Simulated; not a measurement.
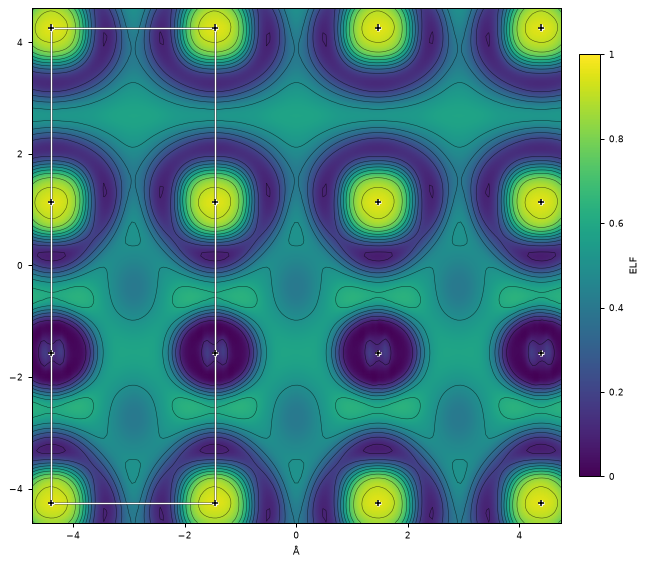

The ELF on a plane through atoms (crosses mark nuclei in the plane).

Method: Kohn-Sham DFT of a periodic cell, revPBE with D4, built-in PAW.

Candidates:
A. AlFe, a = 2.84 Å, b = 2.84 Å, c = 2.84 Å, α = 90.00°, β = 90.00°, γ = 90.00°. Space group Pm-3m; spin-polarised.
B. AlCr2, a = 2.93 Å, b = 2.93 Å, c = 8.53 Å, α = 90.00°, β = 90.00°, γ = 90.00°. Space group I4/mmm; a cell that goes back to a database of computed crystals (as listed there, or changed since), not necessarily the ambient phase; the program warned that a starting moment wasn't kept; spin-polarised, but the moments vanished.

Which system is this?

Answer. Candidate B: AlCr2 on the (010) plane of the conventional cell, which holds Cr and Al. Al–Al (2.93 Å): the ELF is about 0.60 at the midpoint. Al–Cr (2.70 Å): the ELF peaks at about 0.60 between the atoms.

Of two timed runs behind this (revPBE+D4 cell relaxation), the shorter took 3.4 s of wall time and the longer 51 s, on 2 threads of Intel Xeon 6975P-C (Granite Rapids) or Intel Xeon Platinum 8488C (Sapphire Rapids). Shared hosts; development build.
